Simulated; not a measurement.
Input

```
crystal:
  lattice:
    - [5.6288581171, -0.1160589302, -0.1160589302]
    - [-0.1160589302, 5.6288581171, -0.1160589302]
    - [-0.1160589302, -0.1160589302, 5.6288581171]
  atoms:
    - { symbol: Zn, position: [0.0, 0.0, 0.0] }
    - { symbol: Cd, position: [0.0, 0.5, 0.5] }
    - { symbol: Cd, position: [0.5, 0.5, 0.0] }
    - { symbol: Cd, position: [0.5, 0.0, 0.5] }
    - { symbol: S, position: [0.7631196626, 0.7631196626, 0.2368803374] }
    - { symbol: S, position: [0.7631196626, 0.2368803374, 0.7631196626] }
    - { symbol: S, position: [0.2368803374, 0.7631196626, 0.7631196626] }
    - { symbol: S, position: [0.2368803374, 0.2368803374, 0.2368803374] }
basis:
  ecutwfc: 520.0
kpoints:
  mp_grid: { grid: [6, 6, 6] }
hamiltonian:
  xc: pbe
scf:
  occupations: { method: gaussian, width: 0.05 }
output:
  forces: true
  stress: true
  eigenvalues: true
  write_density: true
  write_potential: true
  elf: true
  volumetric_format: npy
```

Command:

```sh
dft run input.yaml --threads 2 --pin off --max-ram 4096MiB --backend cpu --events-out ev --progress --plain --runs-dir out
```

Below, planes, directions and counts refer to the conventional cell (a = 8.12 Å, b = 8.12 Å, c = 9.35 Å, α = 90.00°, β = 90.00°, γ = 120.00°).

Space group R3m; a structure from a database of computed crystals, not necessarily the ambient phase; changed on purpose from its base cell (equal engineering shear yz, xz and xy -0.0400, equal normal strain along x, y and z -0.0300); not relaxed (largest force 0.8 eV/Å); computed pressure about 7 GPa in this cell.

The calculation used an electronic-structure code, DFT PBE, scalar-relativistic, plane waves, PAW.

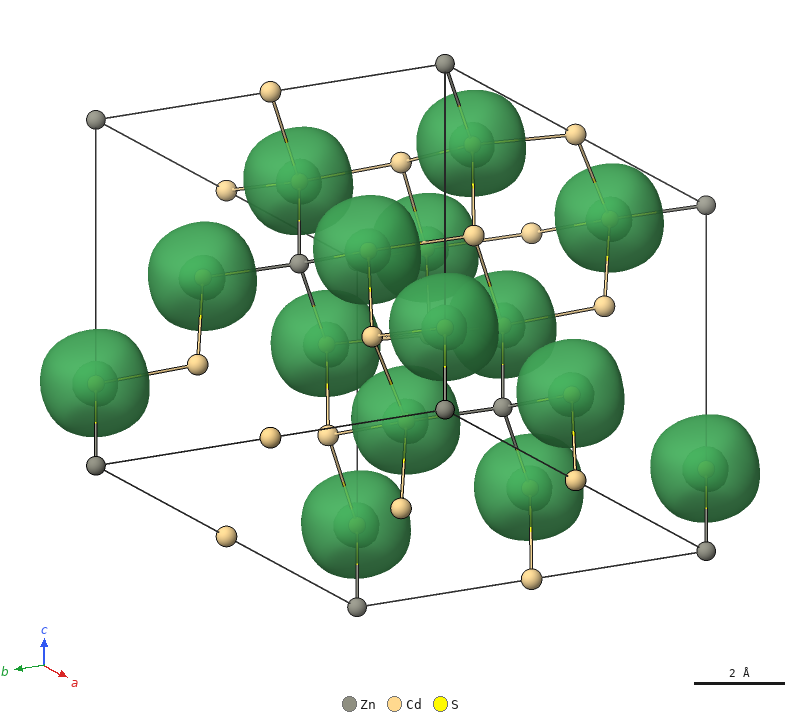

ZnCd$_{3}$S$_{4}$. Isosurface of the electron localisation function at 0.65 (green), seen at an oblique angle. Only the valence region is drawn (cores and ρ < 0.01 e/Å³ removed). Sticks mark near contacts.

Describe the localisation domains.

The surface consists of twelve regions wrapped around S (the valence shell of each), counted in one cell of 24 atoms. Any copies at cell faces, edges or corners count once. Along the contacts the grid gives the following. Zn–S (2.21 Å): the ELF peaks at about 0.90 in the valence shell of S, 0.8 Å from its nucleus, and is about 0.55 at the midpoint. Cd–S (2.38 Å): the ELF peaks at about 0.90 in the valence shell of S, 0.8 Å from its nucleus, and is about 0.35 at the midpoint.

Time and hardware: the PBE single point behind this (8 atoms in its input) needed 48 s (wall time) on 2 threads of Arm Neoverse N1, with a peak memory of 0.66 GiB. The host was shared, and the program was a development build.
